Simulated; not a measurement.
The coordinates of a crystal:

```
CELL_PARAMETERS angstrom
3.20250 0.00000 0.00000
0.00000 3.20250 0.00000
0.00000 0.00000 25.49489
ATOMIC_POSITIONS crystal
Si 0.00000 0.00000 0.34675
W 0.50000 0.50000 0.39749
Si 0.00000 0.00000 0.44822
Si 0.50000 0.50000 0.49816
W 0.00000 0.00000 0.54867
Si 0.50000 0.50000 0.60151
F 0.00000 0.50000 0.65325
```

Question: Describe what this structure looks like.

Answer: This is Si$_{4}$W$_{2}$F. Content of the cell: 4 Si, 2 W, 1 F (Z = 1). W bonds to nine Si at 2.56 to 2.63 Å. About every F there are two Si in a bent arrangement at 2.07 Å. Not all metal-metal contacts are counted. The bonds build Si4W2F layers parallel to (001).

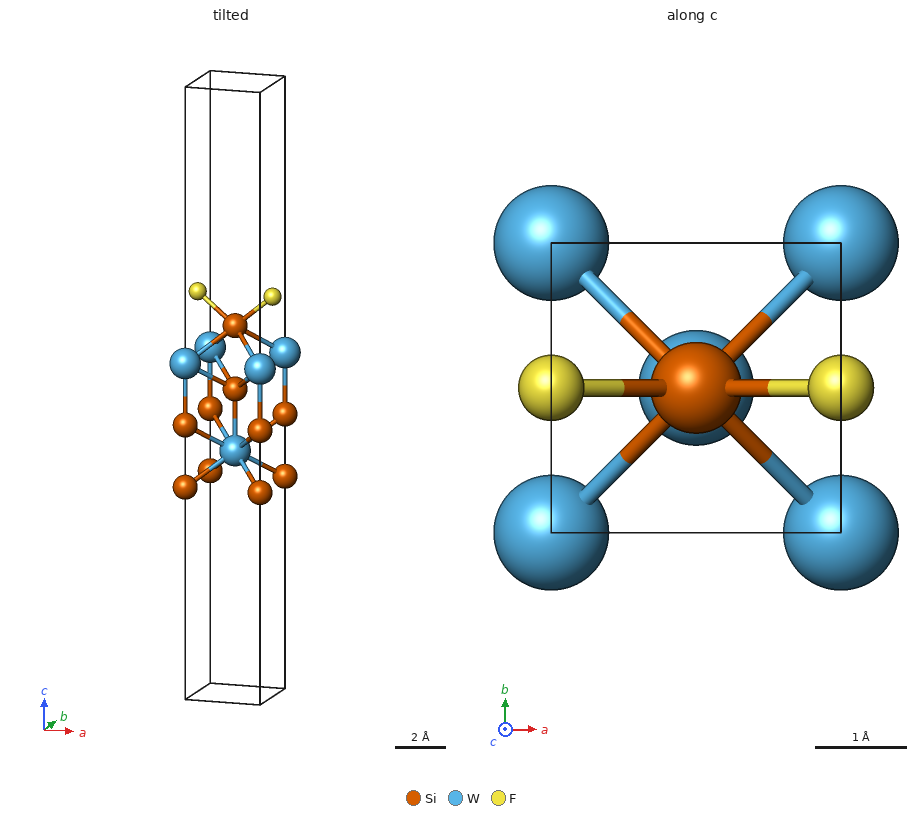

The figure gives a ball-and-stick picture of the atoms, viewed slightly off an axis and along the c axis. The parallelepiped is the simulation cell.

Starting structure: a structure as deposited in the Crystallography Open Database, from which, or from its relaxed cell, a slab was cut and an adsorbate added. The atoms were relaxed in a fixed cell with DFT PBEsol, scalar-relativistic, plane waves, PAW, but for three held in place.

Cost: the PBEsol relaxation behind this (7 atoms in its input) took 5 min of wall time on one thread of AMD EPYC 7R43 (Zen 3), with a peak memory of 0.62 GiB. Launch command: `dft run input.yaml --threads 1 --pin off --max-ram 2560MiB --backend cpu --events-out ev --progress --plain --runs-dir out`. The host was shared with other jobs. The program was a development build.
